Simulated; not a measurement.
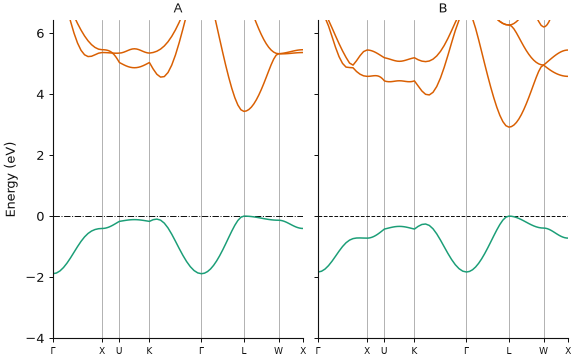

Band structures of two compounds with space group Fm-3m and 2 atoms in the cell that differ in one element, each in its own cell. Zero is the valence-band top, or the Fermi level for a metal. DFT, PBE, PAW with the program's default frozen-core files, scalar-relativistic, no spin polarisation.

Question: Which panel is which compound? They are KH and RbH.

Answer: A is KH; B is RbH. Gaps along the path: KH 3.43 eV (direct), at 23.1 Å³ per atom; RbH 2.92 eV (direct), at 27.5 Å³ per atom. Going from K to the heavier Rb narrows the gap by 0.52 eV.

Of two timed runs behind this, the shorter took 4.5 s of wall time and the longer 9.2 s, on one thread of Intel Xeon 6975P-C (Granite Rapids) or Intel Xeon Platinum 8488C (Sapphire Rapids). Shared hosts; development build.
